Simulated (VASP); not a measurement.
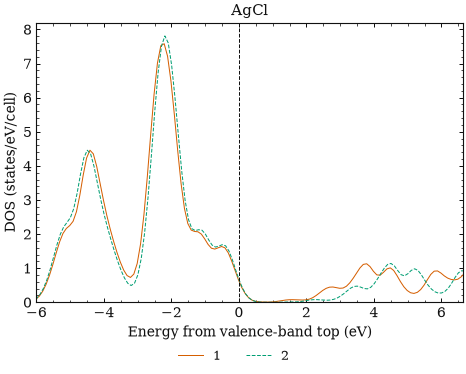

Total densities of states of rocksalt AgCl, space group Fm-3m (No. 225), 2 atoms in the primitive cell (cubic a = 5.445 Å), by two methods on the same cell. The DOS curves are built from the levels of the k mesh with Gaussians 0.55 eV wide, which also blur the band edges; ripples of that width can come from the mesh. Each is counted from its own valence-band top.

### Which curve is which? The methods: LDA, r2SCAN.

1 is LDA; 2 is r2SCAN. LDA gives a gap of 0.64 eV and r2SCAN gives a gap of 1.43 eV.

Settings. LDA: VASP PAW LDA potentials, release 64 (Ag, Cl), no spin polarisation, no spin-orbit coupling, 8×8×8 k mesh, 520 eV cutoff, Gaussian smearing of 0.03 eV (VASP). r2SCAN: VASP PAW PBE potentials, release 64 (Ag, Cl), no spin polarisation, no spin-orbit coupling, 8×8×8 k mesh, 520 eV cutoff, Gaussian smearing of 0.03 eV (VASP 6.6.1).

Gaps are the smallest over all k points computed. LDA, GGA and most meta-GGA functionals understate gaps. The cell was derived from a database entry in an earlier step, so it needn't be the measured one. r2SCAN: the PAW data sets were made with another functional.

Wall time of the runs with 2 atoms in the input: LDA band structure, 77 s; r2SCAN band structure, 5.4 min. They ran on one MPI rank of AMD EPYC 9R45 (Zen 5). Launch command: `mpirun -np 1 vasp_std > vasp.out`. The times give a sense of scale, and aren't a controlled comparison. The hosts were shared, so the times are rough.
